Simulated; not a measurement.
## Single-point calculation of GaAs (part 1 of 2)

- system: GaAs (slab, 8 atoms in the cell)
- method: DFT PBE, scalar-relativistic, plane waves, PAW, PAW set soft_1, no spin polarisation

The structure derives from a Materials Project entry. Figures and captions count atoms from 1; the log counts them from 0 in places.

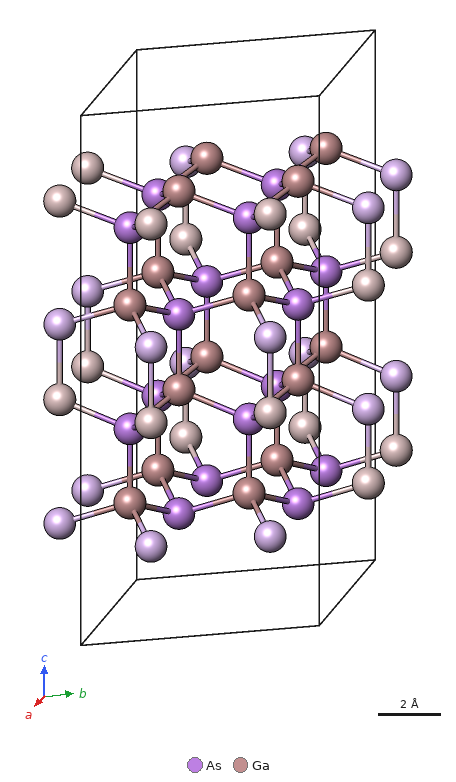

**Figure 1.** The structure as given in the input (ball-and-stick view of the 2 × 2 repeat of the cell, with the vacuum cut short, seen slightly off an axis; neighbours outside the cell are drawn fainter). An atom can appear more than once, as a periodic image. Near neighbours in the periodic cell (some may lie outside the picture): As has 3 Ga at 2.48 Å; Ga has 4 As at 2.47 to 2.61 Å; As has 4 Ga at 2.46 to 2.61 Å; Ga has 3 As at 2.46 Å.

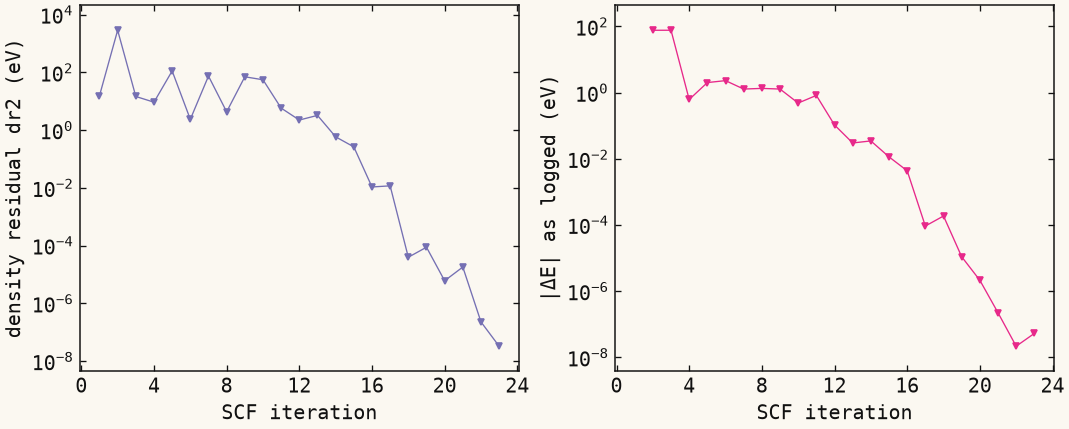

**Figure 2.** Convergence of the self-consistent field: density residual dr2 and size of the energy change against the SCF iteration. The residual falls unevenly and jumps up by a factor of two or more 6 times on the way down.

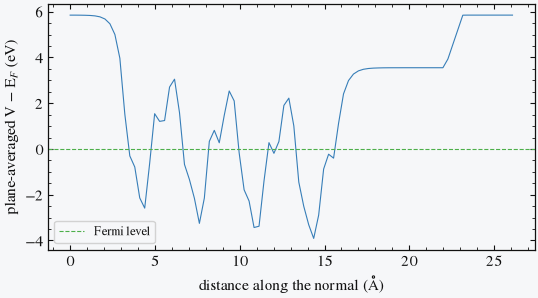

**Figure 3.** Plane average of the electrostatic potential energy of an electron across the cell, from the Fermi level. The vacuum level lies 3.55 eV above the Fermi level on the upper side and 5.85 eV on the lower.

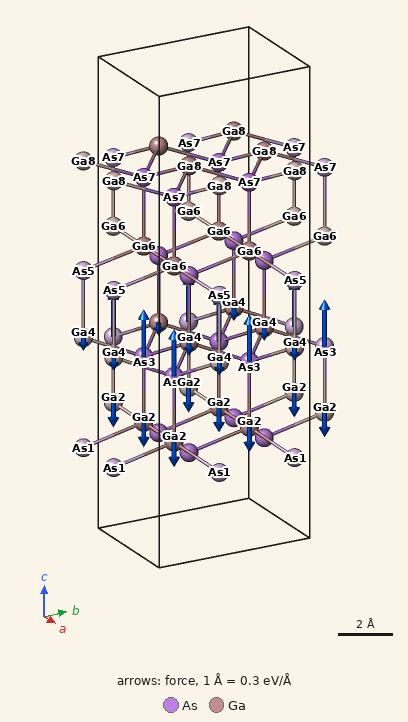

**Figure 4.** Forces on the atoms as blue arrows (ball-and-stick view of the 2 × 2 repeat of the cell, with the vacuum cut short, seen slightly off an axis; neighbours outside the cell are drawn fainter; atoms are numbered from 1 in the order of the input); the smallest are left out. The largest act on As3 (0.54 eV/Å); Ga2 (0.29 eV/Å). The geometry is not a stationary point of this energy.

The input that produced these results follows, with the program's output.

Input:
```yaml
crystal:
  lattice:
    - [4.0495347736, 0.0, 0.0]
    - [-2.0247673868, 3.5069999875, 0.0]
    - [0.0, 0.0, 26.3769492949]
  atoms:
    - { symbol: As, position: [0.3333333333, 0.6666666667, 0.15164756] }
    - { symbol: Ga, position: [0.6666666667, 0.3333333333, 0.1834795368] }
    - { symbol: As, position: [0.6666666667, 0.3333333333, 0.2781491149] }
    - { symbol: Ga, position: [0.3333333333, 0.6666666667, 0.3099810918] }
    - { symbol: As, position: [0.3333333333, 0.6666666667, 0.4064123591] }
    - { symbol: Ga, position: [0.6666666667, 0.3333333333, 0.4367072879] }
    - { symbol: As, position: [0.6666666667, 0.3333333333, 0.5355940967] }
    - { symbol: Ga, position: [0.3333333333, 0.6666666667, 0.5640132651] }
basis:
  ecutwfc: 420
kpoints:
  mp_grid: { grid: [9, 9, 1] }
hamiltonian:
  xc: pbe
  pseudopotentials: { kind: paw, paw: { folder: soft_1 } }
scf:
  occupations: { method: gaussian, width: 0.05 }
output:
  forces: true
  eigenvalues: true
efield:
  axis: 3
  dipole_correction: true
  ramp_width: 0.04
```

Run as:
```bash
dft run input.yaml --threads 4 --pin off --max-ram 12288MiB --backend cpu --events-out ev --progress --plain --runs-dir out
```

Output:
```
Engine: dft, x86_64-unknown-linux-gnu
Pseudopotentials: kind: paw
Pseudopotential: As, paw, valence charge 15, recommended cutoff 420 eV (normal), [file]
Pseudopotential: Ga, paw, valence charge 13, recommended cutoff 420 eV (normal), [file]
Functional definition: PBE
  parameter kappa = 0.804
  parameter beta = 0.06672455060314922
  exchange = pbe_x(kappa = kappa, mu = beta*pi^2/3)
  correlation = pbe_c(beta = beta)
Crystal: 8 atoms, lattice volume = 374.598 Å³
Basis set: ecut = 420 eV, 7313 PW (Γ), exchange–correlation on 60×60×360 points (8 copies of the dense FFT grid, shifted against one another)
Bands: 68, of which v1, the nominal top of the filled ones, is band 56 counted from 1 (55 counted from 0)
Symmetry: 6 space group operations
Space group: P3m1 (ITA 156), of the structure as read, at distance tolerance 7.2e-5 Å
k-points: 12 of 81 (time reversal used)
Non-local potential: As, projectors of the file, l = 0: 2, l = 1: 2, l = 2: 3, l = 3: 1
Non-local potential: Ga, projectors of the file, l = 0: 2, l = 1: 2, l = 2: 3, l = 3: 1
PAW form: soft (Blöchl's): semilocal exchange-correlation on the pseudo side does not see the compensation charge
PAW one-centre angular grid: As, 590 points (default); XC on 64 Gauss nodes
PAW one-centre angular grid: Ga, 590 points (default); XC on 64 Gauss nodes
Initial density: superposition of atomic densities (neutral atoms: chi_scale 0, normalization atom)
Initial wavefunctions: pseudopotential atomic-orbital guess
Functional: x = pbe(κ = 0.804, μ = 0.2195149727645171), c = pbe(β = 0.06672455060314922)
```

Cost: a run of the PBE single point behind this (8 atoms in its input) needed 8.8 s (wall time) on 4 threads of Intel Xeon 6975P-C (Granite Rapids), with a peak memory of 0.96 GiB. The host was shared, and the program was a development build.
